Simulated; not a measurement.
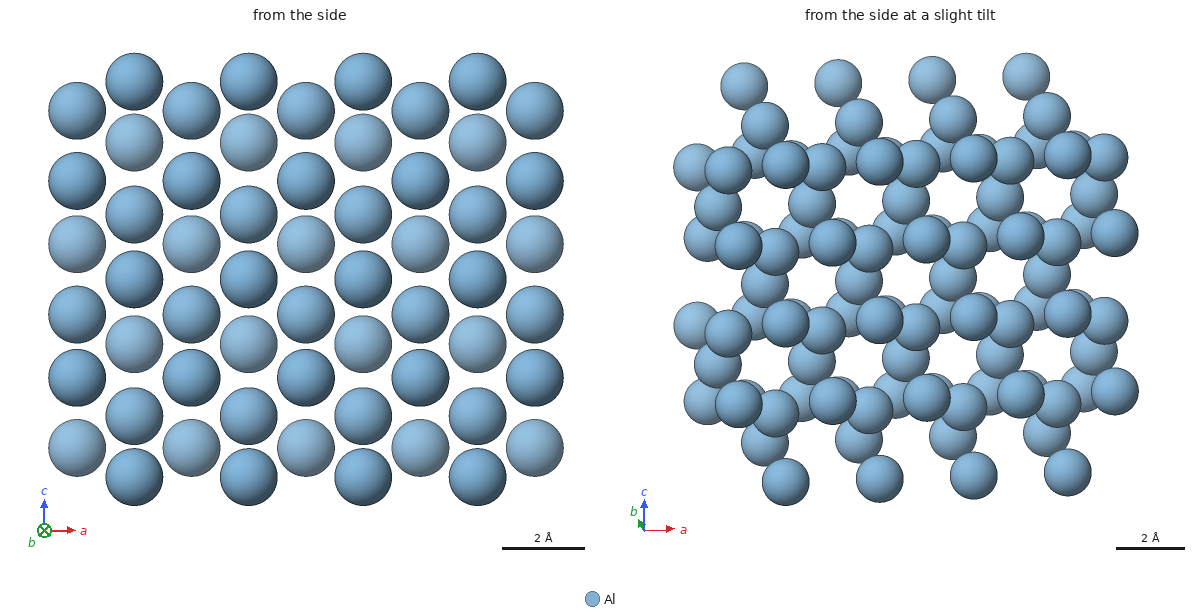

A spheres-only picture of a periodic slab, seen from the side and from the side at a slight tilt. The surface normal points up in side views; the vacuum is left out. 4×1 cells are drawn in the plane, with atoms at the edges repeated.

The cell holds 18 Al. The slab was cut from bulk Al (P6_3/mmc).

How far apart are the outermost atoms along the normal?

About 10 Å from the lowest to the highest atom.

What is the stacking of atomic planes, top to bottom?

13 planes: Al / Al / Al / Al / Al / Al / Al / Al / Al / Al / Al / Al / Al.

Give the Miller indices of the face.

(1 0 0).

Run with DFT r2SCAN, scalar-relativistic, plane waves, PAW and these settings: E_cut = 500 eV, a 12×4×1 k-point mesh, Gaussian smearing of 0.1 eV, no spin polarisation.

How large is the work function at the top and at the bottom?

4.30 eV on both faces.

It goes back to a structure based on an entry of the Materials Project, from which, or from its relaxed cell, a slab was cut. The atoms were relaxed in a fixed cell with DFT r2SCAN, scalar-relativistic, plane waves, PAW.

Cost: the r2SCAN relaxation behind this (18 atoms in its input) took 11 min of wall time on 2 threads of AMD EPYC (Zen 3), with a peak memory of 2.4 GiB. Launch command: `dft run input.yaml --threads 2 --pin off --max-ram 5120MiB --backend cpu --events-out ev --progress --plain --runs-dir out`. The host was shared with other jobs. The program was a development build.
